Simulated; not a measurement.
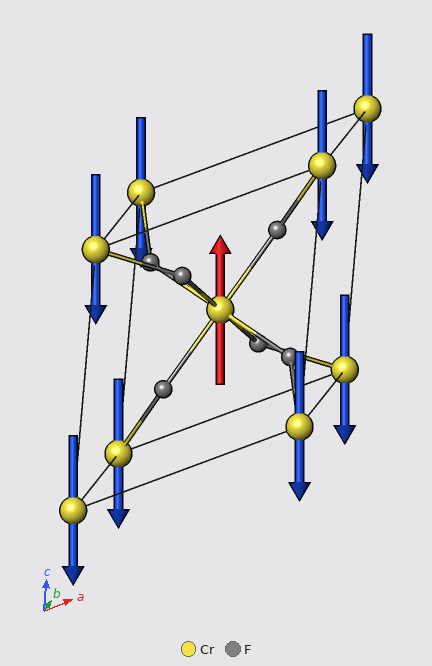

The image is a ball-and-stick drawing of a crystal, viewed slightly off an axis. The wireframe shows the cell (the run's own, in a reduced setting). Arrows are the site magnetic moments above 0.25 μB (those induced on non-metal atoms are left out); longer means larger, and red and blue are up and down (without spin-orbit coupling the axis itself is arbitrary).

This is the lowest state found for CrF₃. Theory: DFT, PAW plane waves, r2SCAN. Numerical settings: an energy cutoff of 500 eV, k-points about 0.31 Å⁻¹ apart, cold smearing of 0.12 eV, collinear spins.

What order do the moments form, and how large are they?

Answer. Antiferromagnetic (within this cell). Site moments: 1 Cr +2.4 μB and 1 Cr −2.4 μB. The net spin moment of the whole cell is 0.0 μB.

Note that this is a measured structure from the Crystallography Open Database, scaled to 100.7 % of the listed volume, and that it hasn't been relaxed. The program was used for an electronic-structure calculation on it.

The run behind this (8 atoms in its input) took 4.7 min of wall time on one thread (processor not recorded). The program was a development build.
